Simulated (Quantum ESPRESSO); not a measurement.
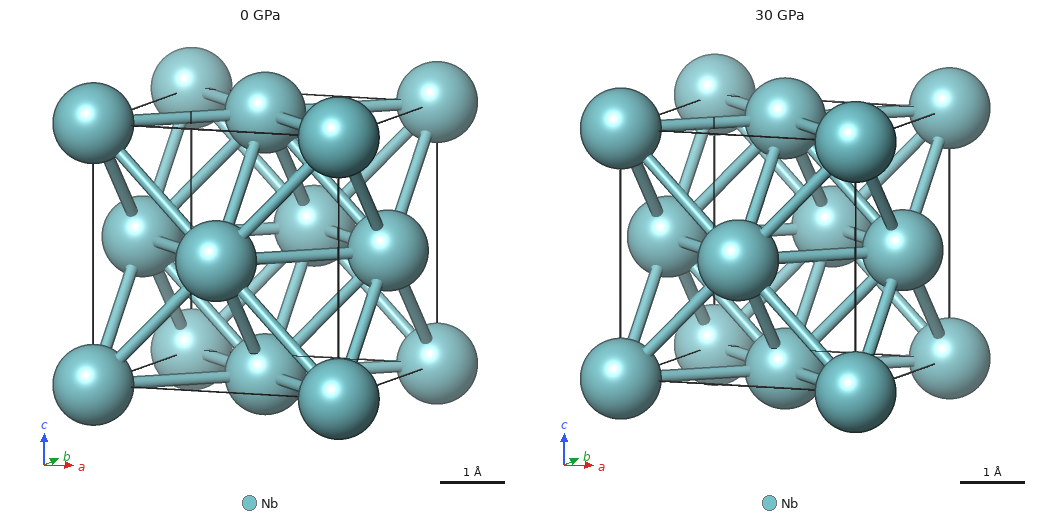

Nb, face-centred cubic (Cu type), space group Fm-3m (No. 225), relaxed (cell and atoms) under a series of hydrostatic pressures; the conventional cell is drawn at the lowest and the highest, to one scale (sticks follow a distance rule). The start was a structure as deposited in the Crystallography Open Database. This isn't the form of Nb at room conditions, which is bcc.

Alike in all runs: Quantum ESPRESSO 7.5; functional PBEsol; potentials GBRV 1.5 PBEsol; cutoff 707 eV; k mesh 11 × 11 × 11 on the run's cell of 1 atom; occupations fermi-dirac, width 0.05 eV; no spin polarisation; no spin-orbit coupling.

| pressure (GPa) | volume (Å³/atom) | a (Å) |
| --- | --- | --- |
| -0.1 | 18.050 | 4.164 |
| 1.9 | 17.853 | 4.149 |
| 4.9 | ? | ? |
| 9.9 | 17.148 | 4.093 |
| 19.9 | 16.410 | 4.034 |
| 29.9 | 15.793 | 3.983 |

**What equation of state do the given rows imply, and what volume does it predict for the missing row?**

The fit gives V0 = 18.05 Å³/atom, B0 = 177 GPa and B0′ = 3.6, which puts the volume at 4.9 GPa at 17.57 Å³/atom. The run gave volume 17.574 Å³/atom; a 4.127 Å.

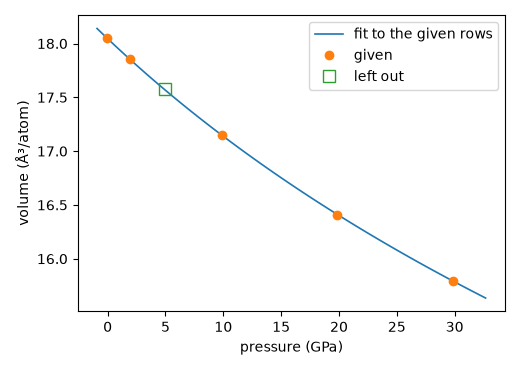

Volume against pressure, with the fit. The structure was kept in its own symmetry, so a change to another phase within this range wouldn't be seen.

Run times: 6 timed runs behind this (PBEsol cell relaxation) needed 27 to 33 s of wall time each (median 28 s), on 2 MPI ranks of Arm Neoverse N1. Launch command: `OMP_NUM_THREADS=1 mpirun -n 2 pw.x -nk 2 -in pw.in > pw.out`. The hosts were shared, so the times are rough.
